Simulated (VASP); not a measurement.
ZrO₂ (space group P4_2/nmc, No. 137). Coordinates: the end point of a relaxation with VASP, VASP Kohn-Sham DFT of a periodic cell, PBE, VASP PAW PBE potentials, gw.

```cif
data_structure
_symmetry_space_group_name_H-M 'P4_2/nmc:1'
_symmetry_Int_Tables_number 137
_cell_length_a 3.6200
_cell_length_b 3.6200
_cell_length_c 5.2752
_cell_angle_alpha 90.000
_cell_angle_beta 90.000
_cell_angle_gamma 90.000
_cell_volume 69.13
loop_
_atom_site_label
_atom_site_type_symbol
_atom_site_symmetry_multiplicity
_atom_site_Wyckoff_symbol
_atom_site_fract_x
_atom_site_fract_y
_atom_site_fract_z
_atom_site_occupancy
Zr1 Zr 2 b 0.00000 0.00000 0.50000 1
O1 O 4 d 0.00000 0.50000 0.80646 1
```

Describe how the polyhedra about Zr are linked (bonds: O–Zr below 2.7 Å).

Zr: ZrO8 cube, sharing edges with twelve neighbours.

They form a three-dimensional framework of edge-sharing cubes.

Centre to centre across a shared edge: 3.62 to 3.68 Å.

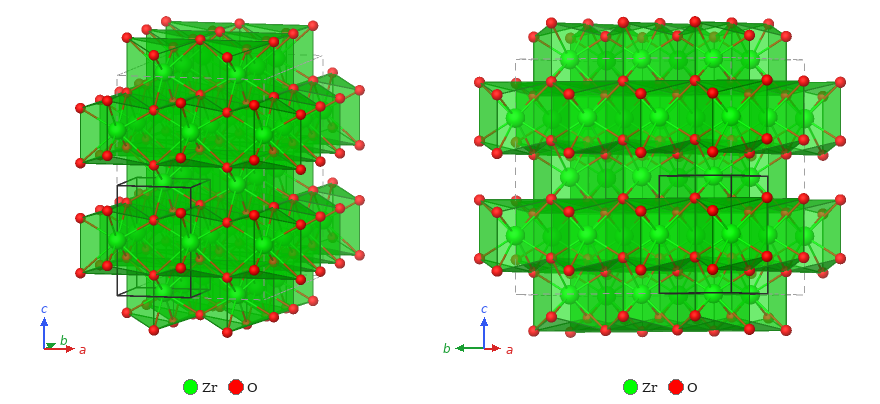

Polyhedra are drawn about Zr (bonds: O–Zr below 2.7 Å); other atoms are plain spheres. Two views of the same piece.

Time and hardware: the PBE cell relaxation behind this (6 atoms in its input) took 11 min on one MPI rank of Intel Xeon 6975P-C (Granite Rapids). Command: `mpirun -np 1 vasp_std > vasp.out`. The host was shared, so the time is rough.
